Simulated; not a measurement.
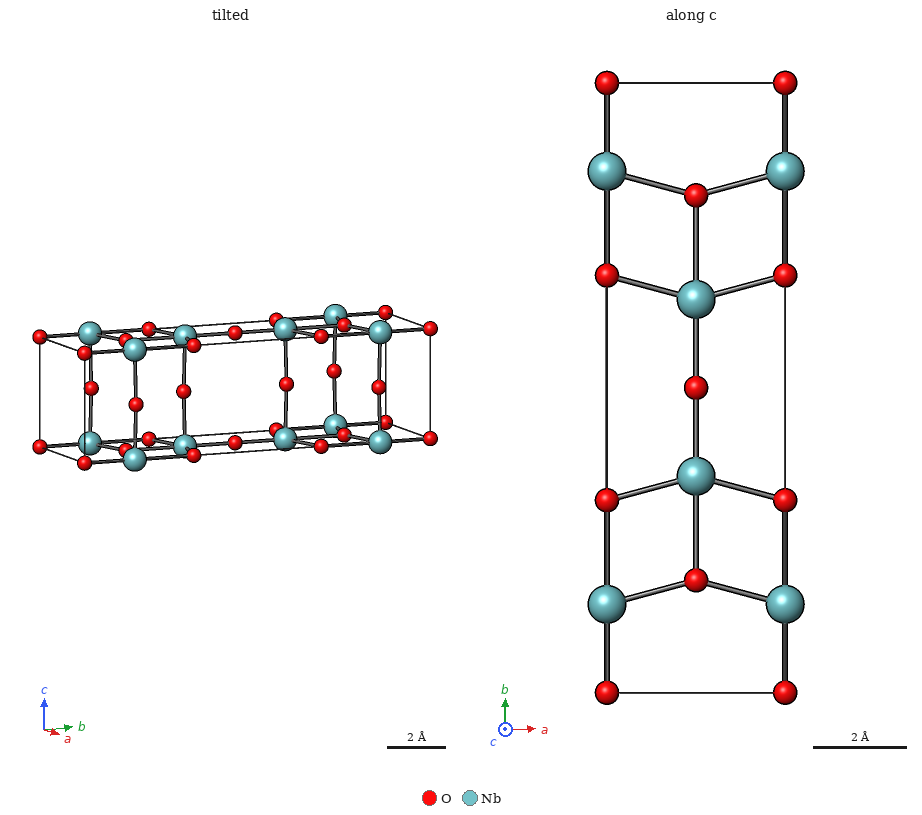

We look at a ball-and-stick model of the crystal slightly off an axis and along the c axis. Thin lines show the drawn cell (a repeat of the simulation cell), with boundary atoms drawn in all their periodic places.

Nb2O5, a = 3.85 Å, b = 13.18 Å, c = 3.88 Å, α = 90.00°, β = 90.00°, γ = 89.98°.

Results below were computed with an electronic-structure code, DFT PBE, scalar-relativistic, plane waves, PAW; the settings were plane waves up to 420 eV, k-points about 0.24 Å⁻¹ apart, Gaussian smearing of 0.02 eV, no spin polarisation.

**How large a gap does the method give, if there is one?**

A semiconductor at this level, with a gap of 1.55 eV on the k-mesh (the true edges may lie between mesh points, so the gap can be somewhat smaller).

The structure comes from a structure listed in the Materials Project, with elements exchanged, so it need not be a known form of the compound. It was relaxed with DFT PBE, scalar-relativistic, plane waves, PAW.

Cost: the PBE cell relaxation behind this (7 atoms in its input) needed 2.8 min (wall time) on 2 threads of Intel Xeon at 2.5 GHz (Skylake/Cascade Lake), with a peak memory of 0.57 GiB. The host was shared, so the time is rough. The program was a development build.
